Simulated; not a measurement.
System: CdS, space group F-43m (No. 216).

The given structure:
```yaml
crystal:
  lattice:
    - [0.00000, 2.91000, 2.91000]
    - [2.91000, 0.00000, 2.91000]
    - [2.91000, 2.91000, 0.00000]
  atoms:
    - { symbol: Cd, position: [0.00000, 0.00000, 0.00000] }
    - { symbol: S, position: [0.75000, 0.75000, 0.75000] }
```

Calculation: biaxial strain in the xy plane and strain along z of a crystal, fractional coordinates fixed, by plane-wave density functional theory with PAW datasets, free energies less that of the undisturbed cell. Level: PBE, no spin polarisation.

wave cutoff 420 eV; k mesh 8×8×8; occupations Gaussian; smearing width 0.05 eV; k shift (0, 0, 0) (mesh steps); start as given.

Describe the result: the map of the energy change over strain zz and strain xx = yy. The grid: strain zz −0.08, −0.04, 0, 0.04, 0.08 ; strain xx = yy −0.08, −0.04, 0, 0.04, 0.08.

At the origin a neighbouring grid point lies 11 meV/atom lower, so the given structure isn't at the minimum of this landscape. The energy change is least, −11 meV/atom, at strain zz of 0.04 and strain xx = yy of 0, and largest, 511 meV/atom, at strain zz of −0.08 and strain xx = yy of −0.08. Near the origin the softest direction lies along strain zz, turned by about 25° so that strain xx = yy takes the opposite sign; the curvature across the valley is 15.3 times that along it.

Energy change (meV/atom); rows strain xx = yy, columns strain zz:
|  | −0.08 | −0.04 | 0 | 0.04 | 0.08 |
| --- | --- | --- | --- | --- | --- |
| −0.08 | 511 | 360 | 244 | 160 | 106 |
| −0.04 | 239 | 145 | 78 | 36 | 16 |
| 0 | 81 | 30 | 0 | −11 | −4 |
| 0.04 | 12 | −7 | −9 | 3 | 29 |
| 0.08 | 12 | 16 | 34 | 63 | 102 |

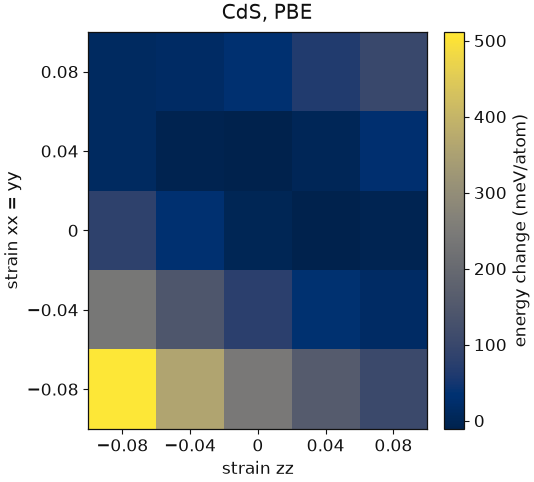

Caveats: reference crystal is not relaxed.

Cost: 25 of the runs behind this (PBE single point; inputs of 2 atoms) needed 2.1 to 6.2 s of wall time each (median 4.2 s), on one thread of Arm Neoverse V1. Launch command: `dft run input.yaml --threads 1 --pin off --max-ram 2560MiB --backend cpu --events-out ev --progress --plain --runs-dir out`. The hosts were shared with other jobs. The program was a development build.
